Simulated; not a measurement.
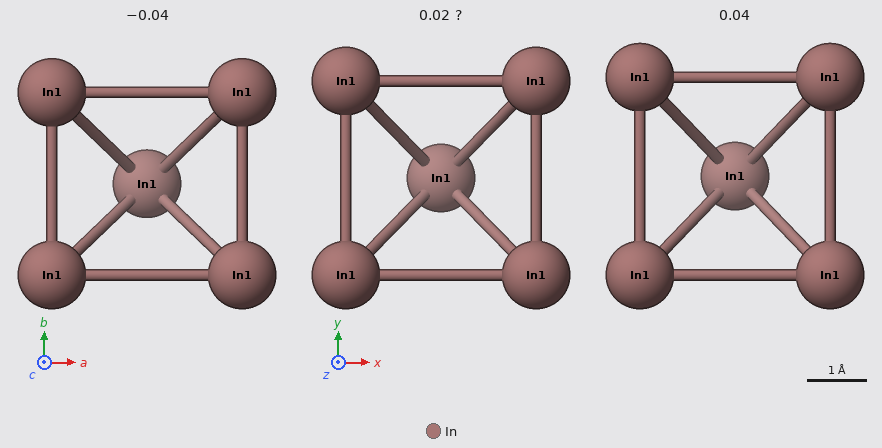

A crystal of In (I4/mmm): the cell is strained along y alone, with the atoms kept at their fractional coordinates. x, y and z are the Cartesian axes of the input. A ball-and-stick model of the conventional cell (2 times the calculation's cell), seen along the c axis. Lengths and directions refer to the drawn axes.

All numbers below come from DFT PBEsol, scalar-relativistic, plane waves, PAW. Settings: plane-wave cutoff 420 eV; k-point mesh 20 × 20 × 20; occupations gaussian; smearing width 0.15 eV; no spin polarisation. Energies (free energies at the smearing named) are counted from the cell as listed in its source, which wasn't relaxed.

```tsv
strain	ΔE (meV/atom)
−0.040	1.4
−0.030	−0.5
−0.020	−1.2
−0.010	−1.0
0.000	0.0
0.010	1.8
0.020	?
0.030	7.6
0.035	9.5
0.040	11.6
```

Question: One row is withheld. What is its energy?

Answer: A straight line between the two neighbours gives 4.7 meV/atom. A cubic through the four nearest rows (0.000, 0.010, 0.030, 0.035) gives, with Lagrange weights, (−0.1429)(0.0) + (0.6000)(1.8) + (1.0000)(7.6) + (−0.4571)(9.5) = 4.3 meV/atom. The calculation gives 4.3 meV/atom, so the cubic is right to the digits shown and the straight line 0.4 meV/atom too high, as the curve bends upwards here.

The whole profile:

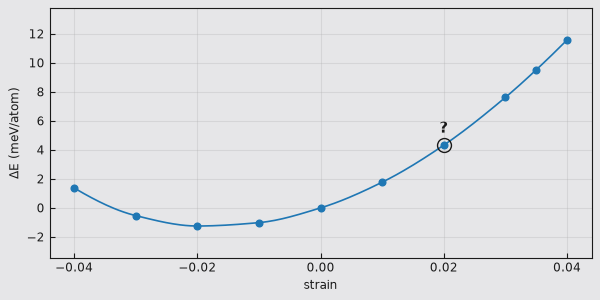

Run times: 10 of the runs behind this (PBEsol single point) took 10 to 17 s of wall time each (median 13 s), on one thread of Intel Xeon Platinum 8488C (Sapphire Rapids). Launch command: `dft run input.yaml --threads 1 --pin off --max-ram 2560MiB --backend cpu --events-out ev --progress --plain --runs-dir out`. The hosts were shared with other jobs. The program was a development build.
